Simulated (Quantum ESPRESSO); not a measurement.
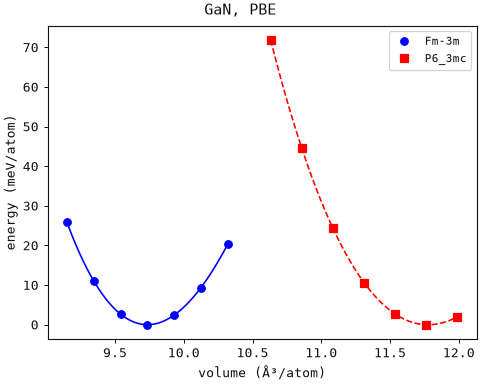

The figure shows the energy against volume, with one curve for each structure, for GaN. Each energy curve has its own zero, so the curves don't rank the structures.

Calculation (Quantum ESPRESSO 7.5): plane-wave DFT, no spin polarisation; energies at scaled volumes of the given cell, shape and fractions fixed, counted from the fit's minimum, third-order Birch-Murnaghan fit. Level: PBE.

- occupations: Fermi–Dirac
- smearing width: 0.05 eV

Settings that differ: Fm-3m: density cutoff 7620 eV, wave cutoff 952 eV, k mesh 11×11×11, potentials SSSP-1.3-efficiency-PBE; P6_3mc: density cutoff 4950 eV, wave cutoff 1240 eV, k mesh 10×10×5, potentials unnamed-code-NC-SR-PBE.

The numbers behind the figure:

Fm-3m:
```tsv
volume (Å³/atom)	energy (meV/atom)
9.15	25.80
9.35	11.03
9.54	2.66
9.73	0.00
9.93	2.42
10.12	9.35
10.32	20.31
```

P6_3mc:
```tsv
volume (Å³/atom)	energy (meV/atom)
10.63	71.85
10.86	44.53
11.08	24.37
11.31	10.64
11.54	2.71
11.76	0.01
11.99	2.02
```

Of two timed runs behind this (PBE equation of state; inputs of 2 to 4 atoms), the shorter took 4.4 min of wall time and the longer 6.6 min, on one thread of Arm Neoverse V2 or Intel Xeon at 2.6 GHz (Ice Lake). Launch command: `OMP_NUM_THREADS=1 pw.x -in pw.in > pw.out`. The hosts were shared, so the times are rough.
